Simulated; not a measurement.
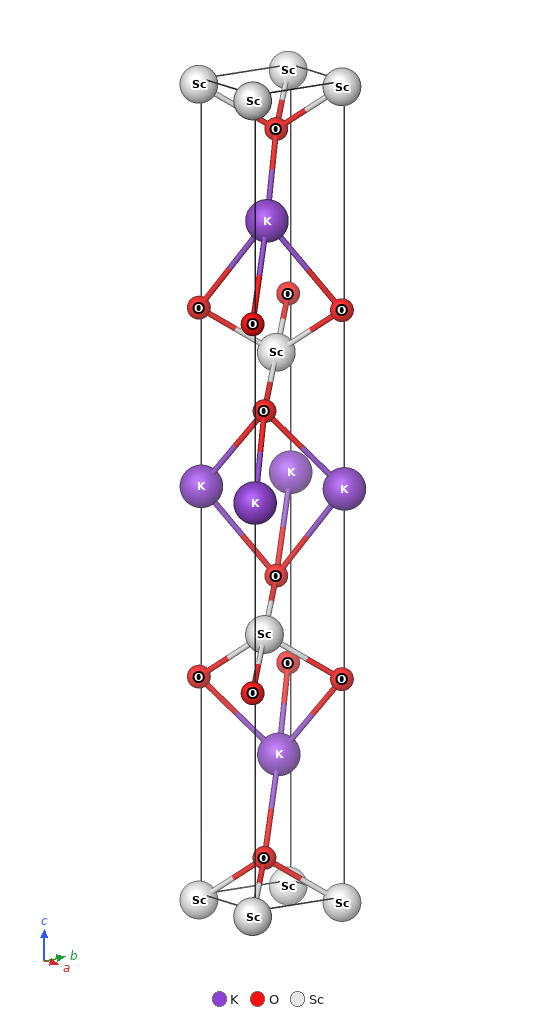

Drawn in the ball-and-stick manner and seen slightly off an axis. The wireframe shows the drawn cell (a repeat of the simulation cell).

Question: Which compound is drawn?

Answer: KScO$_{2}$. The cell holds 3 K, 3 Sc, 6 O, counting shared atoms by their share.

Question: What extended units do the bonds make?

Answer: With all bonds counted the structure is a three-dimensional framework. Leaving out the bonds to K, what remains is ScO2 layers parallel to (001).

Question: Which symmetric structure lies closest to this one?

Answer: It is a distorted form of a rhombohedral (trigonal R) structure, space group R-3m (No. 166) within 0.45 Å: α-NaFeO₂ type.

The cell started as a structure listed in the Materials Project. The cell was then strained or its atoms displaced on purpose. It went into a calculation with the program.

At this level of theory the cell isn't at rest (force components up to 0.8 eV/Å), so its distances can differ from those at equilibrium, the more so the softer the solid.

Time and hardware: the PBE single point behind this (4 atoms in its input) took 16 s of wall time on one thread (processor not recorded). The program was a development build.
